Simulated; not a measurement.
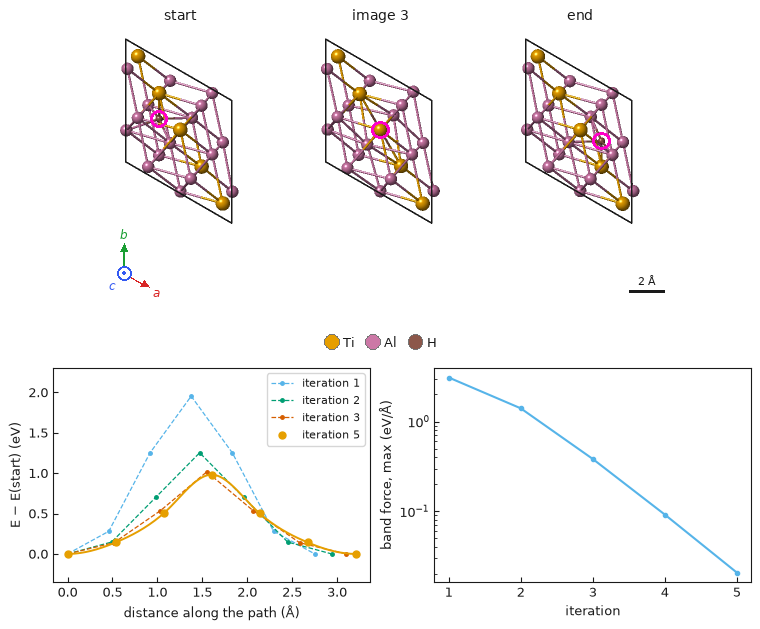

A search for the minimum-energy path of a defect cell of composition Ti$_{5}$Al$_{15}$H (21 atoms in the cell) by the nudged elastic band. Images are numbered from 0 (start) to 6 (end). The plot follows the band through its iterations. Style: ball-and-stick. Shown: the simulation cell (origin moved), along the c axis. The moving atom is ringed, with any periodic copies. Bonds to atoms that aren't drawn are left out.

All numbers below come from an electronic-structure code, DFT PBE, scalar-relativistic, plane waves, PAW. Settings: plane-wave cutoff 420 eV; k-point mesh 4 × 4 × 4; Gaussian smearing 0.1 eV; 5 movable images; climbing image.

### Did the band converge, and can the barrier be trusted?

The run is converged, with reservations. The band converged in 5 iterations. The largest component of the band force went from 3.1 to 0.021 eV/Å. The climbing image converged on the top of the path. Its curvatures weren't checked. The first iteration put the highest image at 1.95 eV. The two ends have the same energy, and the highest point, image 3, lies 0.98 eV above the start.

Limits of the set-up: the periodic images lie only 7.5 Å apart, so the values are limited by the cell's size.

The run took 20 min on 4 threads of Intel(R) Xeon(R) Processor @ 2.50GHz (Skylake/Cascade Lake), on a shared host, peak memory 3.4 GiB.
